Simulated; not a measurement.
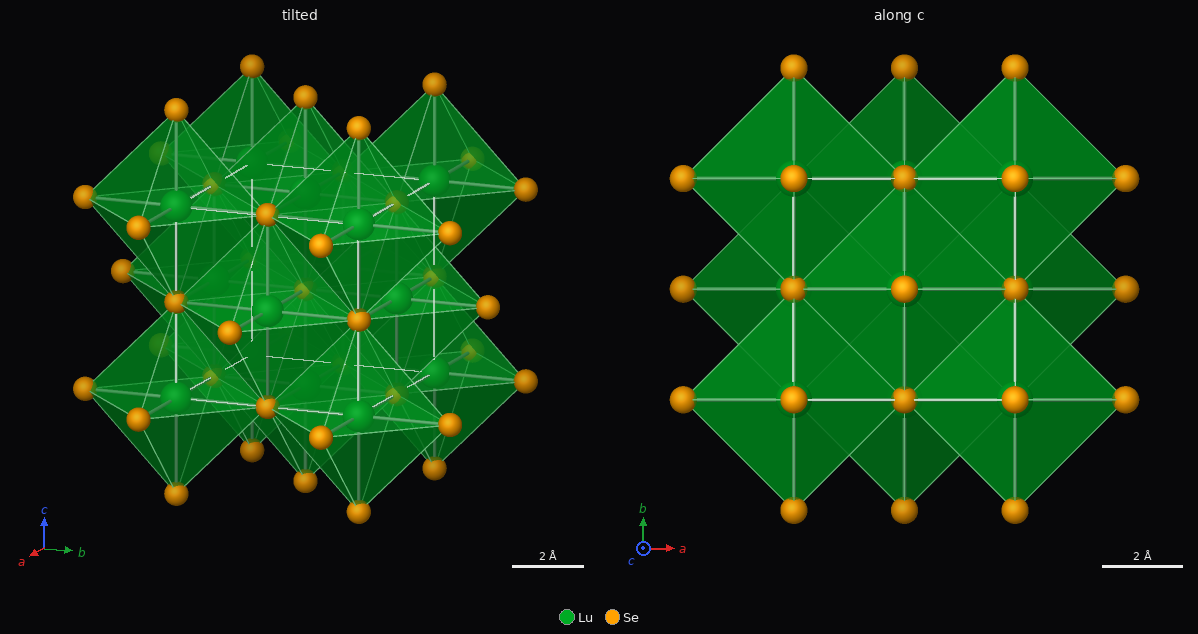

LuSe, rock salt (NaCl type), space group Fm-3m (No. 225), a = 5.576 Å, b = 5.576 Å, c = 5.576 Å, α = 90.00°, β = 90.00°, γ = 90.00°. Polyhedral model, viewed slightly off an axis and along the c axis. The edges of the conventional unit cell are marked. A few atoms beyond the faces are included. This one geometry was run with four functionals. The cell is a structure as deposited in the Crystallography Open Database.

Alike in all runs: unnamed code; potentials built-in PAW; cutoff 420 eV; k mesh 5 × 5 × 5 on the run's cell of 2 atoms; occupations fermi-dirac, width 0.05 eV; no spin polarisation; no spin-orbit coupling. All runs are metallic.

| level | pressure (GPa) |
| --- | --- |
| PBE0 | 2.3 |
| HSE06 | ? |
| PBEsol | -1.0 |
| LDA | -3.8 |

> Fill in the row of HSE06.

Pressure 2.4 GPa. That is the highest pressure of all.

> Order the levels by the equilibrium volume that these pressures point to, smallest first.

LDA (-3.8 GPa), PBEsol (-1.0 GPa), PBE0 (2.3 GPa), HSE06 (2.4 GPa). A higher pressure at one volume points to a larger equilibrium volume, as long as the bulk moduli are alike; rows a few tenths of a GPa apart can't be told apart.

Notes on single rows: PBE0 and HSE06: the k mesh is coarse (spacing up to 0.39 Å⁻¹), so the values aren't converged, least of all with exact exchange; PBE0, HSE06, PBEsol and LDA: the k mesh is coarse (spacing up to 0.39 Å⁻¹), so the values aren't converged.

Caveat: an odd number of electrons without spin polarisation forces a metal, and a magnetic or distorted state may lie lower; rows whose functional differs from that of their potentials carry a shift in pressure and volume, which can reorder them.

Timing: 4 timed runs behind this (inputs of 2 atoms) took 1.6 to 26 s of wall time each, on 2 threads of Arm Neoverse V1. Launch command: `dft run input.yaml --threads 2 --pin off --max-ram 5632MiB --backend cpu --events-out ev --progress --plain --runs-dir out`. The hosts were shared with other jobs. The program was a development build.
